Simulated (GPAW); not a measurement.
# HfC (Fm-3m) in GPAW: notebook

Aim: see how the results for HfC move with the level of theory and the settings. Levels: PBE, PBEsol+U. Tasks: single point.

Everything below comes from runs of GPAW 26.7.0. Logs are shortened: lines on timing, memory, paths and dates and some standing lists are left out, and cuts for length are marked. The log counts tension as positive stress, the text compression.

## 1. The structure

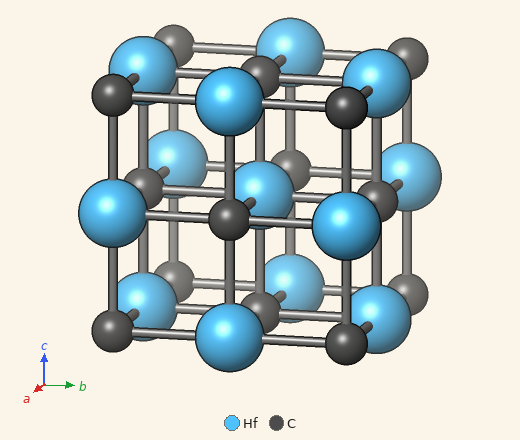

The structure, seen slightly off an axis (hafnium blue, carbon dark grey).

## 2. Single point, PBE

Contents of run.py:

```python
from ase import Atoms
from ase.dft.bandgap import bandgap
from ase.io import write
from ase.units import GPa
from gpaw import GPAW, PW

atoms = Atoms(['Hf', 'C'],
              cell=[[0.0, 2.325, 2.325],
                    [2.325, 0.0, 2.325],
                    [2.325, 2.325, 0.0]],
              scaled_positions=[[0.5, 0.5, 0.5],
                                [0.0, 0.0, 0.0]],
              pbc=True)

calc = GPAW(mode=PW(650),
            xc='PBE',
            kpts={'size': (8, 8, 8), 'gamma': True},
            occupations={'name': 'fermi-dirac', 'width': 0.05},
            nbands=18,
            maxiter=120,
            txt='gpaw.txt')
atoms.calc = calc
energy = atoms.get_potential_energy()
forces = atoms.get_forces()
stress = atoms.get_stress()
calc.write('gs.gpw')
write('result.traj', atoms)
print(f'Energy: {energy:.6f} eV')
print('Forces (eV/A):')
print(forces.round(4))
print('Stress (GPa):', (stress / GPa).round(3))
print('Fermi level:', round(calc.get_fermi_level(), 4), 'eV')
print(f'Gap: {bandgap(calc)[0]:.4f} eV, direct: {bandgap(calc, direct=True)[0]:.4f} eV')
```

Potentials or basis: GPAW PAW data sets (gpaw-data 1.2.1), pw.

The run is started by

```bash
> OMP_NUM_THREADS=1 python run.py
```

gpaw.txt:

```text
__  _  _
 | _ |_)|_||  |
 |__||  | ||/\| - 26.7.0

Input parameters:
  mode=PW(ecut=650.0),
  kpts=MonkhorstPack(size=(8, 8, 8), gamma=True),
  maxiter=120,
  nbands=18,
  occupations=Occupations(name='fermi-dirac', width=0.05),
  xc=XC(name='PBE')

Diagonalizing LCAO Hamiltonian
Converting LCAO to pw mode

               Hf

       C

Atoms  # Å, Bohr magnetons
|   | symbol |        x |        y |        z |    initial magnetic moments |
|---|--------|----------|----------|----------|-----------------------------|
| 0 |     Hf | 2.325000 | 2.325000 | 2.325000 | ( 0.0000,  0.0000,  0.0000) |
| 1 |      C | 0.000000 | 0.000000 | 0.000000 | ( 0.0000,  0.0000,  0.0000) |

Unit cell  # Å
| periodic |        x |        y |        z |  lengths |    angles |
|----------|----------|----------|----------|----------|-----------|
|      yes | 0.000000 | 2.325000 | 2.325000 | 3.288047 | 60.000000 |
|      yes | 2.325000 | 0.000000 | 2.325000 | 3.288047 | 60.000000 |
|      yes | 2.325000 | 2.325000 | 0.000000 | 3.288047 | 60.000000 |

Number of symmetries: 48
Symmetry operations  # r_c * U_cc + t_c -> r_c
|    | kind |            matrix            |
|----|------|------------------------------|
|  0 |  σ   |  1, 0, 0,  1, 0,-1,  1,-1, 0 |
|  1 |  C2  |  1, 0, 0,  1,-1, 0,  1, 0,-1 |
|  2 |  E   |  1, 0, 0,  0, 1, 0,  0, 0, 1 |
|  3 |  σ   |  1, 0, 0,  0, 0, 1,  0, 1, 0 |
|  4 |  C4  |  1, 0,-1,  1, 0, 0,  1,-1, 0 |
|  5 |  S6  |  1, 0,-1,  1,-1, 0,  1, 0, 0 |
|  6 |  σ   |  1, 0,-1,  0, 1,-1,  0, 0,-1 |
|  7 |  C3  |  1, 0,-1,  0, 0,-1,  0, 1,-1 |
|  8 |  S6  |  1,-1, 0,  1, 0, 0,  1, 0,-1 |
|  9 |  C4  |  1,-1, 0,  1, 0,-1,  1, 0, 0 |
| 10 |  C3  |  1,-1, 0,  0,-1, 1,  0,-1, 0 |
| 11 |  σ   |  1,-1, 0,  0,-1, 0,  0,-1, 1 |
| 12 |  σ   |  0, 1, 0,  1, 0, 0,  0, 0, 1 |
| 13 |  C4  |  0, 1, 0,  0, 1,-1, -1, 1, 0 |
| 14 |  C3  |  0, 1, 0,  0, 0, 1,  1, 0, 0 |
| 15 |  S6  |  0, 1, 0, -1, 1, 0,  0, 1,-1 |
| 16 |  C2  |  0, 1,-1,  1, 0,-1,  0, 0,-1 |
| 17 |  σ   |  0, 1,-1,  0, 1, 0, -1, 1, 0 |
| 18 |  S4  |  0, 1,-1,  0, 0,-1,  1, 0,-1 |
| 19 |  C4  |  0, 1,-1, -1, 1, 0,  0, 1, 0 |
| 20 |  C3  |  0, 0, 1,  1, 0, 0,  0, 1, 0 |
| 21 |  σ   |  0, 0, 1,  0, 1, 0,  1, 0, 0 |
| 22 |  S6  |  0, 0, 1,  0,-1, 1, -1, 0, 1 |
| 23 |  C4  |  0, 0, 1, -1, 0, 1,  0,-1, 1 |
| 24 |  S4  |  0, 0,-1,  1, 0,-1,  0, 1,-1 |
| 25 |  C3  |  0, 0,-1,  0, 1,-1,  1, 0,-1 |
| 26 |  C2  |  0, 0,-1,  0,-1, 0, -1, 0, 0 |
| 27 |  S6  |  0, 0,-1, -1, 0, 0,  0,-1, 0 |
| 28 |  S4  |  0,-1, 1,  1,-1, 0,  0,-1, 0 |
| 29 |  C4  |  0,-1, 1,  0, 0, 1, -1, 0, 1 |
| 30 |  C2  |  0,-1, 1,  0,-1, 0,  1,-1, 0 |
| 31 |  σ   |  0,-1, 1, -1, 0, 1,  0, 0, 1 |
| 32 |  C3  |  0,-1, 0,  1,-1, 0,  0,-1, 1 |
| 33 |  S6  |  0,-1, 0,  0, 0,-1, -1, 0, 0 |
| 34 |  S4  |  0,-1, 0,  0,-1, 1,  1,-1, 0 |
| 35 |  C2  |  0,-1, 0, -1, 0, 0,  0, 0,-1 |
| 36 |  C2  | -1, 1, 0,  0, 1, 0,  0, 1,-1 |
| 37 |  S6  | -1, 1, 0,  0, 1,-1,  0, 1, 0 |
| 38 |  S4  | -1, 1, 0, -1, 0, 1, -1, 0, 0 |
| 39 |  C3  | -1, 1, 0, -1, 0, 0, -1, 0, 1 |
| 40 |  S6  | -1, 0, 1,  0, 0, 1,  0,-1, 1 |
| 41 |  C2  | -1, 0, 1,  0,-1, 1,  0, 0, 1 |
| 42 |  C3  | -1, 0, 1, -1, 1, 0, -1, 0, 0 |
[... 64 lines left out ...]
      filter: 2.36  # [Å]
      core: 4.02  # [Å]
    projectors
    | kind |    occ | energy [eV] | rcut [Å] |
    |------|--------|-------------|----------|
    |   5s |  2.000 |     -66.831 |    1.397 |
    |   6s |  2.000 |      -5.097 |    1.397 |
    |   5p |  6.000 |     -35.599 |    1.307 |
    |   6p |  0.000 |      -1.401 |    1.307 |
    |   5d |  2.000 |      -2.699 |    1.334 |
    |    d |        |      24.513 |    1.334 |

    Using partial waves for Hf as LCAO basis

  C:
    name:    Carbon
    Z:       6.0
    valence: 4
    core:    2
    charge:  0.0  # [|e|]
    compensation charges:
      type: gauss
      rc: 0.20  # [Å]
      lmax: 2
    cutoffs:
      filter: 1.14  # [Å]
      core: 1.14  # [Å]
    projectors
    | kind |    occ | energy [eV] | rcut [Å] |
    |------|--------|-------------|----------|
    |   2s |  2.000 |     -13.751 |    0.635 |
    |   2p |  2.000 |      -5.284 |    0.635 |
    |    s |        |      13.461 |    0.635 |
    |    p |        |      21.927 |    0.635 |
    |    d |        |       0.000 |    0.635 |

    Using partial waves for C as LCAO basis

Reference energy: -410913.743391  # eV

eigensolver:
  PPCG
  Converge bands: occupied
  niter=2

density mixing:
  MSR1-Mixer
  Pratt-step length: 0.05
  Maximum mixing coefficient: 0.75
  Old densities: 10
  SVD Regularization: 0.005
  Good broyden scale: 1.0
  Trust region scale: 1.0
  Backstep threshold: 4.0
  History deletion threshold: 6.0
  Fourier metric: weight=20.0, sigma=0.015

occupation numbers:
  Fermi-Dirac:
    width: 0.0500  # eV

poisson solver:
  ecut: 5200.0  # eV

xc functional:
  name: PBE with 2 nearest neighbor stencil

convergence criteria:
- Maximum [total energy] change in last 3 cyles: 0.0005 eV / valence electron
- Maximum integral of absolute [dens]ity change: 0.0001 electrons / valence electron
- Maximum integral of absolute [eigenst]ate change: 4e-08 eV^2 / valence electron
maximum number of iterations: 120

SCF iterations
|iter     | |      energy | eigst |  dens |
|---------|-|-------------|-------|-------|
|iter:   1| |  -20.460605 | -0.37 |       |
|iter:   2| |  -19.866828 | -2.59 | -0.80 |
|iter:   3| |  -18.549043 | -1.58 | -0.87 |
|iter:   4| |  -18.563835 | -3.28 | -1.59 |
|iter:   5| |  -18.574674 | -3.28 | -1.80 |
|iter:   6| |  -18.574636 | -5.32 | -3.06 |
|iter:   7| |  -18.574636c| -6.60 | -3.63 |
|iter:   8| |  -18.574637c| -7.41c| -4.13c|

Converged in 8 steps
Energy contributions relative to reference atoms: (reference = -410913.743391)

Energy contributions:
  Kinetic:          20.443073
  Coulomb:         -21.116472
  Zero:             -0.384773
  External:          0.000000
  Xc:              -17.515235
  Entropy:          -0.002459
  Spinorbit:         0.000000
  ----------------------------
  Free energy:     -18.575866
  Extrapolated:    -18.574637

dipole moment: (-9.239753, -9.239753, -9.239753)  # |e|*Ang

Fermi level: 10.917
Eigenvalues  # (at kpt = [0.000, 0.000, 0.000])
| band index |      eig [eV] | occ [0-2] |
|------------|---------------|-----------|
|          0 |       -49.969 |     2.000 |
|          1 |       -18.620 |     2.000 |
|          2 |       -18.620 |     2.000 |
|          3 |       -18.620 |     2.000 |
|          4 |        -1.301 |     2.000 |
|          5 |        12.013 |     0.000 |
|          6 |        12.013 |     0.000 |
|          7 |        12.013 |     0.000 |
|          8 |        12.377 |     0.000 |
|          9 |        12.377 |     0.000 |
|         10 |        12.377 |     0.000 |
|         11 |        14.376 |     0.000 |
|         12 |        14.376 |     0.000 |
|        ... |               |           |
|         17 |        35.278 |     0.000 |

No gap
No difference between direct/indirect transitions

Forces  # eV/Ang
|        x |       y |       z |
|----------|---------|---------|
|  0.00000 | 0.00000 | 0.00000 |  # Hf   0
| -0.00000 | 0.00000 | 0.00000 |  # C    1

Stress tensor  # eV/Ang^3
|         x |         y |         z |
|-----------|-----------|-----------|
| -0.008746 |  0.000000 |  0.000000 |
|  0.000000 | -0.008746 |  0.000000 |
|  0.000000 |  0.000000 | -0.008746 |

# Writing to gs.gpw (mode='')
```

stdout:

```text
Energy: -18.574637 eV
Forces (eV/A):
[[ 0.  0.  0.]
 [-0.  0.  0.]]
Stress (GPa): [-1.401 -1.401 -1.401  0.     0.     0.   ]
Fermi level: 10.9169 eV
Gap: 0.0000 eV, direct: 0.0000 eV
```

Wall time 12 s (1 thread of Arm Neoverse V1, shared host); peak memory 0.14 GiB.

What came out:

```
Free energy            : -18.5759 eV
Pressure               : 1.4 GPa
Band gap on the k mesh : none (metal or under the smearing width)
```

Caveat: the cutoff is short for stress and forces, so pressures can be off by a GPa or more. The run has no spin-orbit coupling, so splittings on Hf are missing.

[end of part 1 of 2]
